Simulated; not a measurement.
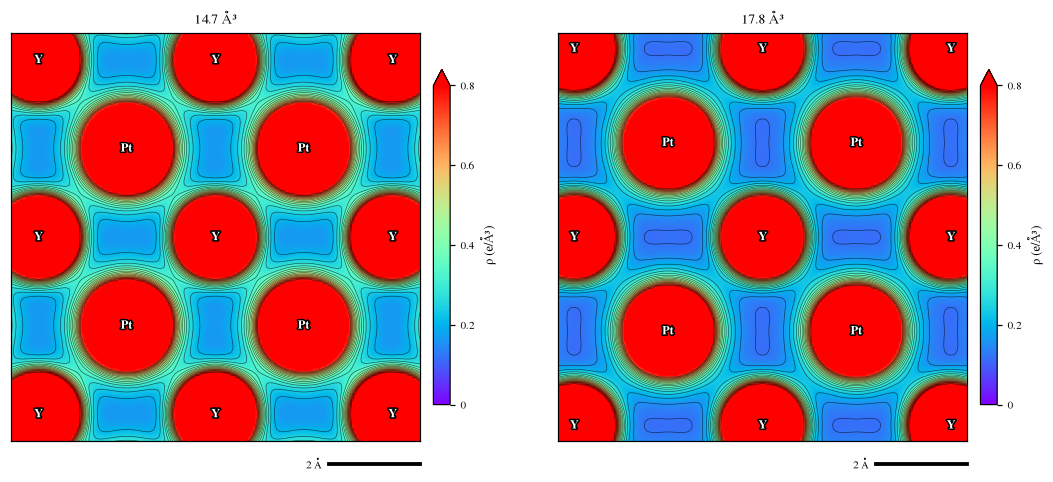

YPt₃. The valence pseudo-density of cells scaled evenly to different volumes (given per atom above each panel), on the (100) plane of each (indices in the axes of the cell below), at one length scale and on one colour scale.

Computed without spin polarisation.

The calculation used DFT PBEsol, scalar-relativistic, plane waves, PAW.

In a PAW calculation such maps are meaningful between the atoms, not at the nuclei.

The largest cell:

```
Y Pt
1.0
     4.14154    0.00000    0.00000
     0.00000    4.14154    0.00000
     0.00000    0.00000    4.14154
Y Pt
1 3
Direct
  0.00000 0.00000 0.00000
  0.00000 0.50000 0.50000
  0.50000 0.00000 0.50000
  0.50000 0.50000 0.00000
```

| volume (Å³/atom) | Y–Pt contact in the plane (Å) | ρ at its midpoint (e/Å³) | pressure (GPa) | 
| --- | --- | --- | --- |
| 14.74 | 2.752 | 0.331 | 34.7 | 
| 16.75 | 2.872 | ? | ? | 
| 17.76 | 2.929 | 0.242 | −9.8 | 

What values belong in the row with question marks?

Over the known rows ln ρ falls by 1.77 per Å of Y–Pt distance (the line through the two), which gives 0.268 e/Å³ at 2.872 Å; the calculation gives 0.267 e/Å³. For the pressure, a straight line in volume between the neighbouring rows gives 5.1 GPa; the calculation gives 0.0, lower because pressure rises ever faster on compression.

Timing: 3 timed runs behind this (PBEsol single point; inputs of 4 atoms) needed 9.4 to 47 s of wall time each, on one thread of Arm Neoverse V1. Launch command: `dft run input.yaml --threads 1 --pin off --max-ram 2560MiB --backend cpu --events-out ev --progress --plain --runs-dir out`. The hosts were shared with other jobs. The program was a development build.
